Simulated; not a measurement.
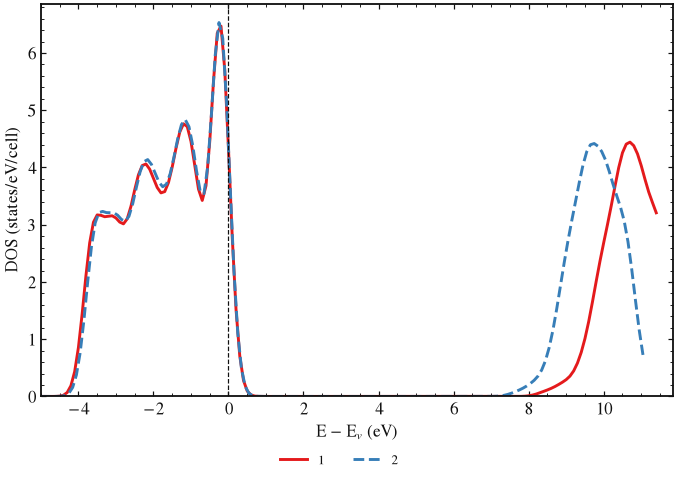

Total densities of states of BPO$_{4}$, space group I-4 (No. 82), 6 atoms in the primitive cell (a = 4.332 Å, c = 6.640 Å (tetragonal axes)), by two methods on the same cell. The DOS curves are built from the levels of the k mesh with Gaussians 0.55 eV wide, which also blur the band edges; ripples of that width can come from the mesh. Each is counted from its own valence-band top.

Question: Which curve is which? The methods: PBE, r2SCAN.

Answer: 1 is r2SCAN; 2 is PBE. r2SCAN gives a gap of 8.20 eV and PBE gives a gap of 7.49 eV.

Settings. r2SCAN: built-in PAW, no spin polarisation, no spin-orbit coupling, 9×9×9 k mesh, 500 eV cutoff, Fermi-Dirac smearing of 0.05 eV. PBE: built-in PAW, no spin polarisation, no spin-orbit coupling, 9×9×9 k mesh, 420 eV cutoff, Fermi-Dirac smearing of 0.05 eV.

Gaps are the smallest over all k points computed. The cell is at 8 GPa in PBE and 2 GPa in r2SCAN. LDA, GGA and most meta-GGA functionals understate gaps. r2SCAN: the PAW data sets were made with another functional.

Wall-clock times with 6 atoms in the input: PBE band structure, 38 s; r2SCAN band structure, 78 s. They ran on 2 threads of Intel Xeon at 2.5 GHz (Skylake/Cascade Lake). Each time covers all that its run computed. The hosts were shared, so the times are rough. The program was a development build.
